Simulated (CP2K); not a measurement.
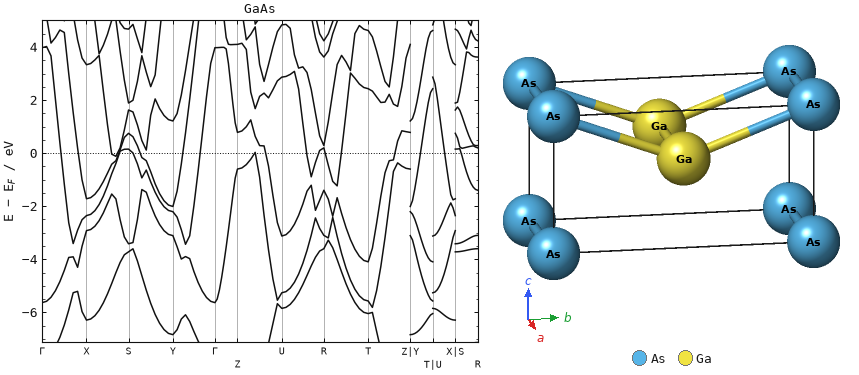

Band structure, beside the structure. Energies are counted from the Fermi level.

Structure: GaAs, space group Pmm2, 2 atoms in the cell; a = 2.68 Å, b = 5.27 Å, c = 2.82 Å, α = 90.00°, β = 90.00°, γ = 90.00°.

CP2K 2026.2; M06-L, POTENTIAL_UZH As GTH-PBE-q5, Ga GTH-PBE-q13; TZVP-MOLOPT-PBE-GTH basis, no spin polarisation, no spin-orbit coupling, 10×5×9 k mesh, Fermi-Dirac smearing of 0.05 eV.

Does this material conduct, going by its bands?

Answer. A metal: bands cross the Fermi level along this path.

Which levels at U lie nearest to the Fermi level?

Answer. At U the nearest levels lie 3.12 eV below and 2.86 eV above the Fermi level.

The potentials were made for another functional. The basis of atomic orbitals isn't converged, which shifts gaps and empty levels. Spin-orbit coupling is left out, which matters for As. The usual form of GaAs is zincblende. Bands are joined in order of energy, so crossings between the computed points show as kinks or gaps. In reduced coordinates of the cell that was run, X is (−0.5, 0, 0), S is (−0.5, 0, −0.5), Y is (0, 0, −0.5), Z is (0, −0.5, 0), U is (−0.5, −0.5, 0), R is (−0.5, −0.5, −0.5) and T is (0, −0.5, −0.5).

The M06-L band structure behind this (2 atoms in its input) took 71 s on one thread of Arm Neoverse V2. Command: `OMP_NUM_THREADS=1 cp2k.psmp -i gaas_bands.inp -o gaas_bands.out`. The host was shared, so the time is rough.
